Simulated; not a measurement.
# Fermi surface of LaGa (Cmcm)

The calculation's input:

```yaml
crystal:
  lattice:
    - [2.29504059, -5.7218059, 0.0]
    - [2.29504059, 5.7218059, 0.0]
    - [0.0, 0.0, 4.25725253]
  atoms:
    - { symbol: La, position: [0.86046027, 0.13953973, 0.75] }
    - { symbol: La, position: [0.13953973, 0.86046027, 0.25] }
    - { symbol: Ga, position: [0.56721559, 0.43278441, 0.75] }
    - { symbol: Ga, position: [0.43278441, 0.56721559, 0.25] }
basis:
  ecutwfc: 420
kpoints:
  mp_grid: { grid: [10, 10, 10] }
hamiltonian:
  xc: pbe
scf:
  occupations: { method: gaussian, width: 0.05 }
output:
  forces: true
  eigenvalues: true
  eigenstates:
    nscf_kmesh: { grid: [18, 18, 18] }
    top_band: c6
    de_dk: true
    localisation: true
  stress: true
checkpoint:
  write: ck
  compress: false
  write_wavefunctions: false
  write_every: 100000
```

Run with:

```sh
dft run input.yaml --threads 1 --pin off --max-ram 3072MiB --backend cpu --events-out ev --progress --plain --runs-dir out
```

All numbers here come from DFT PBE, scalar-relativistic, plane waves, PAW; levels and slopes on a dense k mesh at the converged density. No spin polarisation. k mesh for the levels: 18×18×18. Unrelaxed database geometry. The cell comes from a database of computed structures, not from a measurement.

Part 1: The sheets

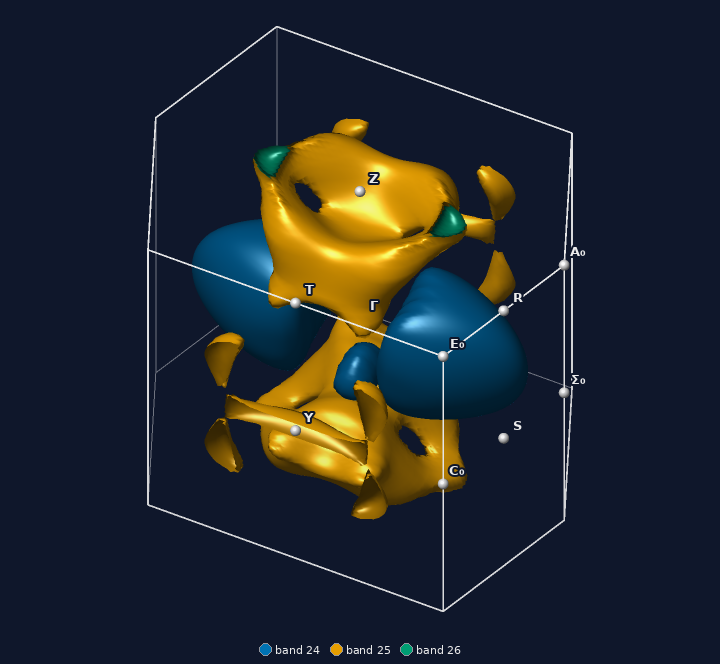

The figure shows the computed Fermi surface of this crystal. Each colour is one band. The brighter face of a sheet looks towards empty states.

Q: Describe the Fermi surface sheet by sheet.

A: Three bands cross the Fermi level; this is a three-dimensional metal.

Band 24: two hole pockets on the Σ₀–Γ line (each 3.3 % of the zone) and two hole pockets on the Γ–Z line, no more than about three mesh steps wide (each 0.15 % of the zone).
Band 25: one electron pocket in a ring or shell around Z (6.4 % of the zone), one electron pocket centred at Y (0.20 % of the zone) and four electron pockets away from the named points and lines, no more than about three mesh steps wide (each 0.09 % of the zone).
Band 26: specks under 0.04 % of the zone, which the mesh doesn't resolve and which may come from the interpolation.
A pocket cut by a face of the zone is counted once with the part on the opposite face.
The shape of the surface of band 25 and band 26 changes its kind within 0.04 eV of this level, so small parts may appear, vanish, join or separate.

Part 2: Cuts and bands

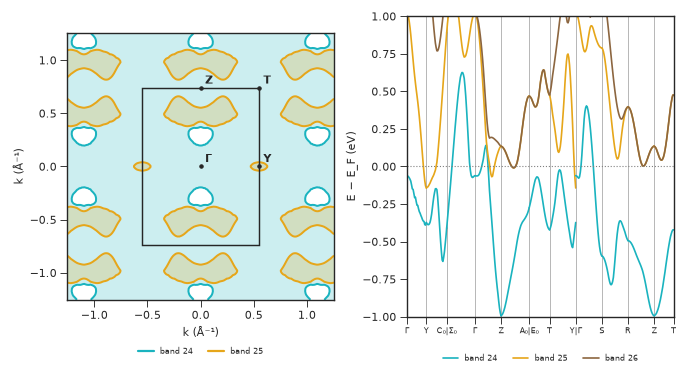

This crystal: cut through the Fermi surface in the plane through Γ, Y and T, filled states shaded, and the bands that cross the Fermi level.

Q: Give each band's level at the labelled points, in eV from the Fermi level.

A:
```json
{"band": "band 24", "Γ": "−0.06", "Y": "−0.37", "T": "−0.42", "Z": "−0.99", "S": "−0.60", "R": "−0.49"}
{"band": "band 25", "Γ": "above", "Y": "−0.14", "T": "+0.47", "Z": "+0.14", "S": "+0.79", "R": "+0.40"}
{"band": "band 26", "Γ": "above", "Y": "above", "T": "+0.47", "Z": "+0.14", "S": "above", "R": "+0.40"}
```

Negative values are filled states; "above" and "below" lie outside the plotted window.

Part 3: Speeds

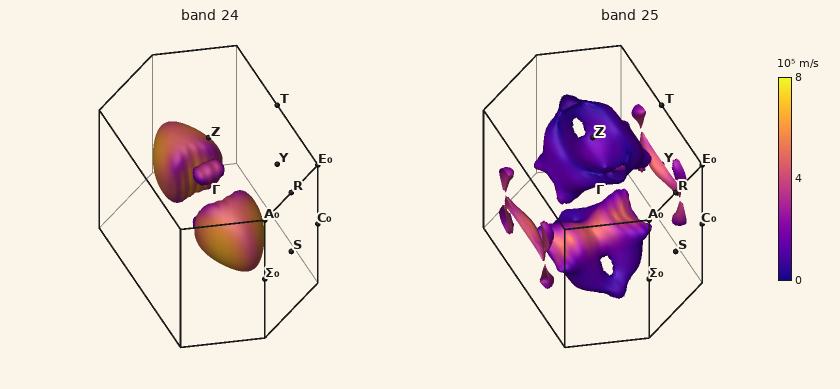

Fermi surface of this crystal (the two sheets of greatest area among three bands), coloured by the Fermi speed.

Q: How fast are the electrons on each sheet?

A: Band 24: 2.0 to 6.8 × 10⁵ m/s over most of the sheet, 4.3 × 10⁵ m/s on average over states. Band 25: 0.55 to 4.6 × 10⁵ m/s over most of the sheet, 1.5 × 10⁵ m/s on average over states.

Q: Which of these bands adds most to the density of states at the Fermi level?

A: Band 25, with 3.2 of 4.1 states/eV per cell.

Spin-orbit coupling is left out; with La it can split, shift or remove sheets. The Fermi level moves by 0.012 eV between the self-consistent and the finer mesh, more than the depth of the shallowest pocket, which is therefore unsettled, and so is the density of states. Necks and pockets thinner than about two mesh steps aren't resolved, so separate pockets may in truth be joined.

Time for the whole run: 120 s on 1 thread of Intel(R) Xeon(R) Platinum 8488C (Sapphire Rapids) (shared host), peak memory 1.6 GiB.
